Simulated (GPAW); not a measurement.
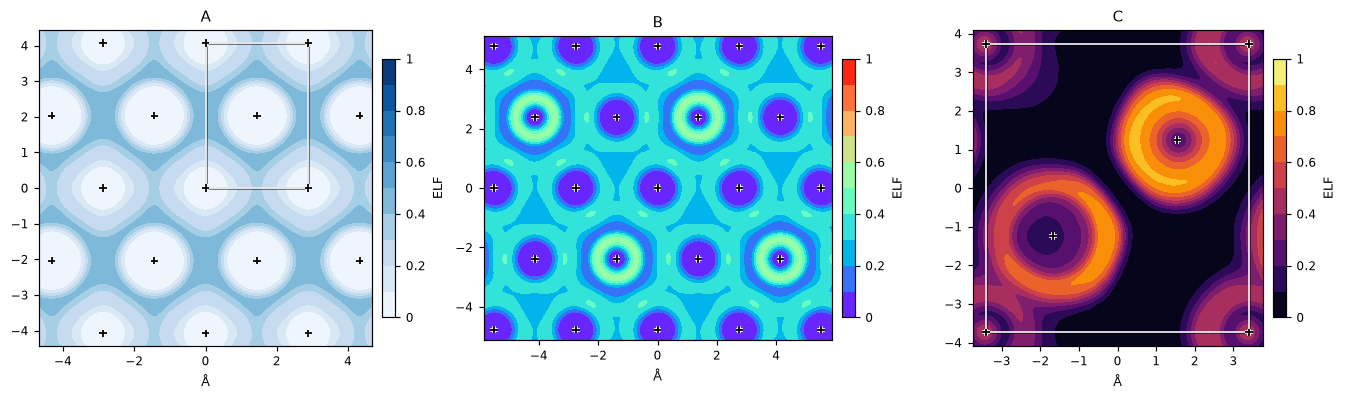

The ELF of 3 systems, each on a plane through atoms (crosses mark nuclei in the plane).

Computed with GPAW, Kohn-Sham DFT of a periodic cell, PBEsol, PAW data sets made by gpaw-setup for the functional.

System 1: TiPt3, the (111) plane of the conventional cell. Space group Pm-3m.

System 2: AlNi, the (101̄) plane of the conventional cell. Space group Pm-3m; computed pressure about −2 GPa in this cell; spin-polarised.

```yaml
crystal:
  lattice:
    - [2.88100, 0.00000, 0.00000]
    - [0.00000, 2.88100, 0.00000]
    - [0.00000, 0.00000, 2.88100]
  atoms:
    - { symbol: Ni, position: [0.50000, 0.50000, 0.50000] }
    - { symbol: Al, position: [0.00000, 0.00000, 0.00000] }
```

System 3: BiTeBr, the (110) plane of the conventional cell. Space group P3m1; a cell that goes back to a database of computed crystals (as listed there, or changed since), not necessarily the ambient phase.

### Match each panel to its system.

Panel A is system 2, AlNi: the plane holds Ni and Al. Al–Ni (2.50 Å): the ELF is about 0.40 at the midpoint. Panel B is system 1, TiPt3: the plane holds Pt and Ti. Pt–Pt (2.76 Å): the ELF is about 0.30 at the midpoint; no localised pair shows between them. Panel C is system 3, BiTeBr: the plane holds Bi, Te and Br. Bi–Te (3.03 Å): the ELF peaks at about 0.65 in the valence shell of Te, 1.3 Å from its nucleus, and is about 0.55 at the midpoint.

Timing: 3 timed runs behind this (PBEsol single point; inputs of 2 to 4 atoms) took 25 to 67 s of wall time each, on one thread of various Arm Neoverse and Intel Xeon processors. The hosts were shared, so the times are rough.
